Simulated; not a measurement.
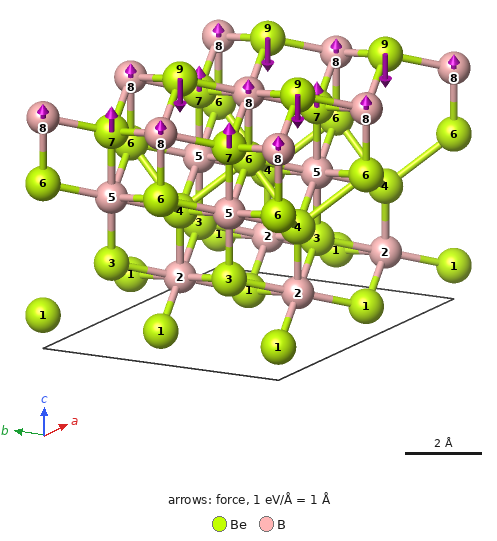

Starting geometry of a slab of composition Be₂B (cut from the Fm-3m phase) with the computed forces as purple arrows. Style: ball-and-stick. Shown: the 2 × 2 repeat of the cell, outlined in the plane, without the vacuum, from a free direction.

Case: clean slab, lower half held. The slab is the (1 1 1) face of Be2B. 4 atoms are held fixed.

All numbers below come from an electronic-structure code, DFT PBE, scalar-relativistic, plane waves, PAW.

The input:
```yaml
crystal:
  lattice:
    - [3.2307878213, 0.0, 0.0]
    - [-1.6153939106, 2.7979443274, 0.0]
    - [0.0, 0.0, 23.5948180244]
  atoms:
    - { symbol: Be, position: [0.0, 0.0, 0.3602485932] }
    - { symbol: B, position: [0.6666666667, 0.3333333333, 0.3881988746] }
    - { symbol: Be, position: [0.3333333333, 0.6666666667, 0.4161491559] }
    - { symbol: Be, position: [0.6666666667, 0.3333333333, 0.4720497186] }
    - { symbol: B, position: [0.3333333333, 0.6666666667, 0.5] }
    - { symbol: Be, position: [0.0, 0.0, 0.5279502814] }
    - { symbol: Be, position: [0.3333333333, 0.6666666667, 0.5838508441] }
    - { symbol: B, position: [0.0, 0.0, 0.6118011254] }
    - { symbol: Be, position: [0.6666666667, 0.3333333333, 0.6397514068] }
basis:
  ecutwfc: 420
kpoints:
  mp_grid: { grid: [9, 9, 1] }
hamiltonian:
  xc: pbe
scf:
  occupations: { method: gaussian, width: 0.1 }
output:
  forces: true
  eigenvalues: true
  write_density: true
  write_potential: true
  elf: true
  volumetric_format: npy
relax:
  adjacent_minimum: "off"
  f_tol: 0.03
  max_steps: 70
  constraints: [{ sites: [0, 1, 2, 3] }]
efield:
  axis: 3
  dipole_correction: true
  ramp_width: 0.04
```

Launched with:
```bash
dft run input.yaml --threads 1 --pin off --max-ram 3072MiB --backend cpu --events-out ev --progress --plain --runs-dir out
```

> Is this structure relaxed? If not, where do the atoms go?

It isn't relaxed: the largest force vector, on Be9, is 1.01 eV/Å. The final displacements follow the starting forces only in part (cosine between the two patterns 0.79). Over 4 geometry steps the energy falls by 0.233 eV per cell of the calculation. Largest force component: 1 eV/Å at the start, 0.016 eV/Å at the end. The largest move is that of Be9, 0.35 Å along the normal (−c). Largest moves by element: Be 0.35 Å, B 0.09 Å. The lattice vectors keep their values. Some distances before and after: Be7–Be9 2.285 → 2.053 Å, B5–Be7 1.978 → 2.082 Å, B8–Be9 1.978 → 1.906 Å, Be4–Be6 2.285 → 2.217 Å. Among the angles between lasting bonds that change: B8–Be9–B8 109.5° → 115.8°, B5–Be7–B8 109.5° → 103.9°, B8–Be7–B8 109.5° → 114.4°. The run took about 20 core-seconds on a shared host.
